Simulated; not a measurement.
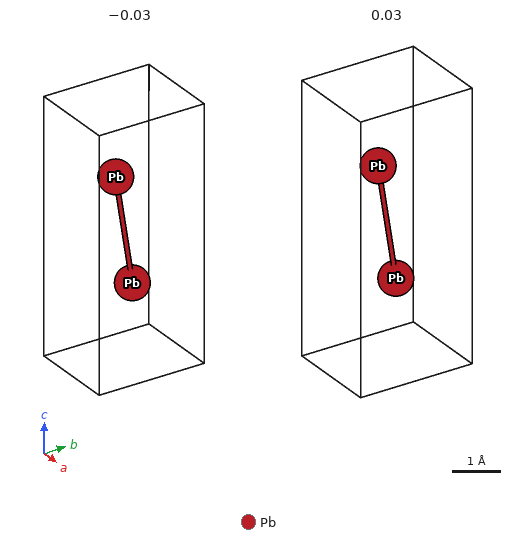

Solid Pb (set up in P6_3/mmc), under equal strain along all axes (cell held, atoms fixed by symmetry), with energies (extrapolated to zero smearing) counted from the relaxed crystal, which is the row at zero. The picture shows the first and the last member. The picture is a ball-and-stick view of the cell of the calculation, seen slightly off an axis.

Computed with an electronic-structure code: DFT PBE, scalar-relativistic, plane waves, PAW. (plane-wave cutoff 420 eV; k-point mesh 15 × 15 × 8; occupations gaussian; smearing width 0.1 eV; no spin polarisation)

```tsv
strain	energy (meV/atom)	a (Å)	c (Å)
−0.03	36.35	3.440	5.671
−0.02	15.42	3.476	5.729
−0.01	?	?	?
0.0	0.00	3.547	5.846
0.01	3.56	3.582	5.905
0.02	13.57	3.617	5.963
0.03	29.35	3.653	6.022
```

Question: Fill in the missing row.

Answer: A parabola through three neighbouring rows (−0.03, −0.02, 0.0) gives, with Lagrange weights, (−0.3333)(36.35) + (1.0000)(15.42) + (0.3333)(0.00) = 3.30 meV/atom. The calculation gives 3.65 meV/atom (a = 3.511 Å, c = 5.788 Å). The estimate is 0.35 meV/atom too low. From the first member to the last: Pb–Pb 3.462 → 3.676 Å, Pb–Pb 3.440 → 3.653 Å.

The whole series:

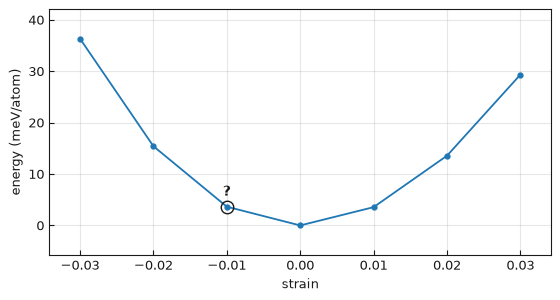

Time and hardware: 7 of the runs behind this (PBE single point; inputs of 2 atoms) took 11 to 15 s of wall time each (median 13 s), on one thread (processor not recorded). Launch command: `dft run input.yaml --threads 1 --pin off --max-ram 1331MiB --backend cpu --events-out ev --progress --plain --runs-dir out`. The program was a development build.
